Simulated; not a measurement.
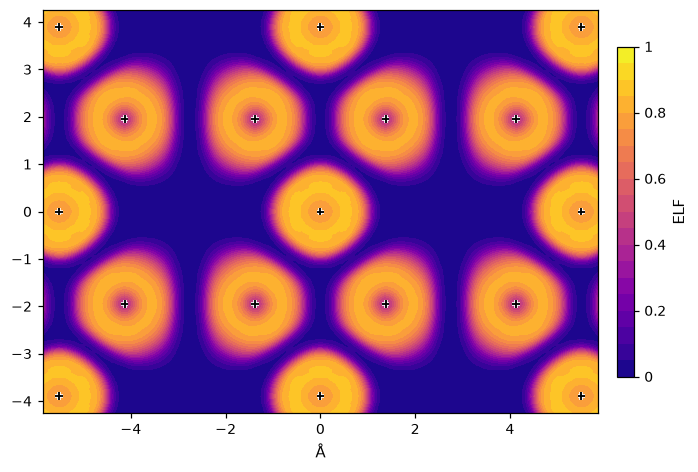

The electron localisation function on a plane through atoms (crosses mark nuclei in the plane).

Theory: DFT PBE, scalar-relativistic, plane waves, PAW.

Candidates:
A. TlCoCl$_{3}$, a = 7.03 Å, b = 7.03 Å, c = 5.87 Å, α = 90.00°, β = 90.00°, γ = 120.00°. Space group P6₃/mmc; a structure from a database of computed crystals, not necessarily the ambient phase; started from the database_194 prototype, which need not be the ambient phase; spin-polarised.
B. CaF$_{2}$, a = 5.51 Å, b = 5.51 Å, c = 5.51 Å, α = 90.00°, β = 90.00°, γ = 90.00°. Space group Fm-3m.
C. Te$_{2}$W (slab), a = 3.56 Å, b = 3.56 Å, c = 31.03 Å, α = 90.00°, β = 90.00°, γ = 120.00°. 

**Which candidate gave the map?**

Candidate B: CaF$_{2}$ on the (110) plane of the conventional cell, which holds Ca and F. Ca–F (2.39 Å): the ELF is about 0.05 at the midpoint (an ionic contact with no shared pair).

Time and hardware: 3 timed runs behind this (PBE cell relaxation; inputs of 3 to 10 atoms) took 2.6 s to 6.8 min of wall time each, on 1 to 4 threads of Arm Neoverse V1 or Arm Neoverse V2. The hosts were shared with other jobs. The program was a development build.
